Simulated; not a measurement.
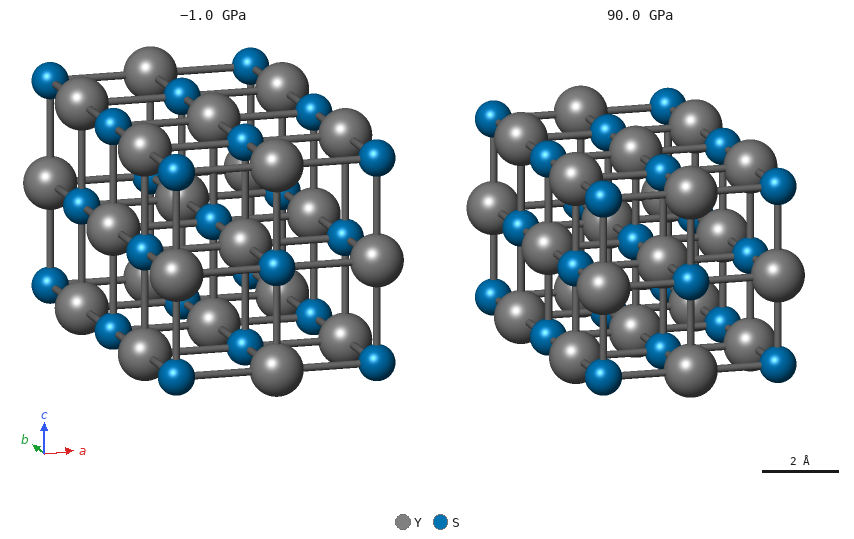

Crystalline YS (set up in Fm-3m), relaxed (cell and atoms) at several target pressures. The picture shows the first and the last member. A ball-and-stick model of the conventional cell (4 times the calculation's cell), repeated 1 × 2 × 1 with one cell outlined, seen slightly off an axis. Lengths and directions refer to the drawn axes.

Computed with an electronic-structure code: DFT PBE, scalar-relativistic, plane waves, PAW. Set-up: plane-wave cutoff 420 eV; k-point mesh 14 × 14 × 14; occupations gaussian; smearing width 0.1 eV; no spin polarisation; cell and atoms relaxed; force threshold 0.008 eV/Å.

```json
{"pressure (GPa)": "−1.0", "volume (Å³/atom)": "21.367", "a (Å)": "5.550"}
{"pressure (GPa)": "0.0", "volume (Å³/atom)": "21.136", "a (Å)": "5.530"}
{"pressure (GPa)": "1.0", "volume (Å³/atom)": "20.929", "a (Å)": "5.512"}
{"pressure (GPa)": "4.0", "volume (Å³/atom)": "20.311", "a (Å)": "5.457"}
{"pressure (GPa)": "12.0", "volume (Å³/atom)": "?", "a (Å)": "?"}
{"pressure (GPa)": "25.0", "volume (Å³/atom)": "17.647", "a (Å)": "5.207"}
{"pressure (GPa)": "50.0", "volume (Å³/atom)": "15.855", "a (Å)": "5.024"}
{"pressure (GPa)": "90.0", "volume (Å³/atom)": "14.096", "a (Å)": "4.831"}
```

One row is withheld. What does the calculation give there?

Murnaghan's form V = V₀(1 + B′P/B₀)^(−1/B′), with V₀ = 21.136 Å³ from the row at zero pressure, fits the other rows with B₀ = 97.9 GPa and B′ = 3.63 (largest miss 0.035 Å³). At 12.0 GPa it gives 21.136 × (1 + 3.63 × 12.0/97.9)^(−1/3.63) = 19.098 Å³ per atom. The calculation gives 19.079 Å³/atom (a = 5.344 Å). The estimate is 0.019 Å³/atom too high. From the first member to the last: Y–Y 3.924 → 3.416 Å, S–Y 2.775 → 2.416 Å.

The whole series:

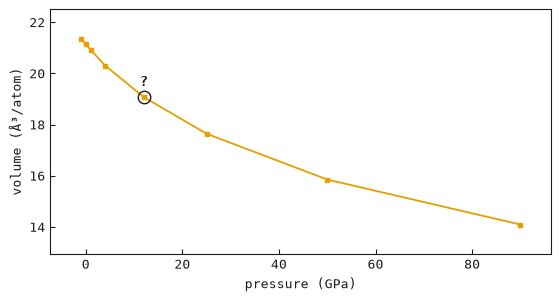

Run times: 8 of the runs behind this (inputs of 2 atoms) took 3.7 to 17 s of wall time each (median 6.7 s), on one thread of Arm Neoverse V1 (where recorded). Of these: PBE cell relaxation, 17 s. Launch command of the longest: `dft run input.yaml --threads 1 --pin off --max-ram 2560MiB --backend cpu --events-out ev --progress --plain --runs-dir out`. Some hosts were shared, and the program was a development build.
